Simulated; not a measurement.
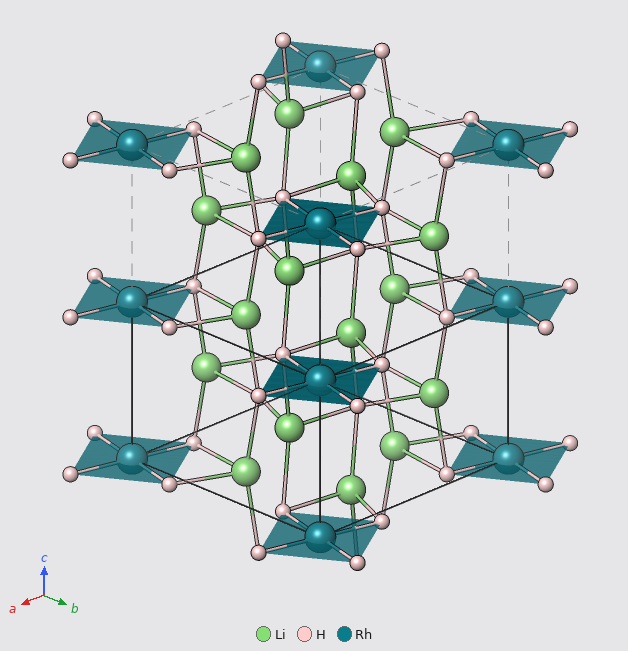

The figure gives a polyhedral picture of the atoms, viewed along [111]. Shown are 1×1×2 repeats of the conventional unit cell, one of them outlined in solid lines. Some atoms of the next cells are drawn as well.

Lattice parameters: a = 6.34 Å, b = 6.34 Å, c = 4.11 Å, α = 90.00°, β = 90.00°, γ = 90.00°.

Treated as bonds: H–Li up to 2.17 Å, H–Rh up to 2.16 Å (cut-off distances).

The composition is Li4H4Rh.

### Identify the Bravais lattice.

Body-centred tetragonal.

### To which atoms is each Li bonded?

Four H at about 2.0 to 2.1 Å.

### Does the bonding give isolated units, chains, sheets or a framework?

The bonds build a three-dimensional framework.

### Which coordination polyhedra are shown, and how do they join?

The polyhedra are RhH4 squares; they share no atoms with one another.

The model was built from a structure as deposited in the Crystallography Open Database. The atoms were relaxed in a fixed cell with the program, DFT, PBE, plane-wave PAW, scalar-relativistic.

Time and hardware: the run behind this (9 atoms in its input) took 16 s of wall time on one thread (processor not recorded). Command: `dft run input.yaml --threads 1 --pin off --max-ram 2560MiB --backend cpu --events-out ev --progress --plain --runs-dir out`. The program was a development build.
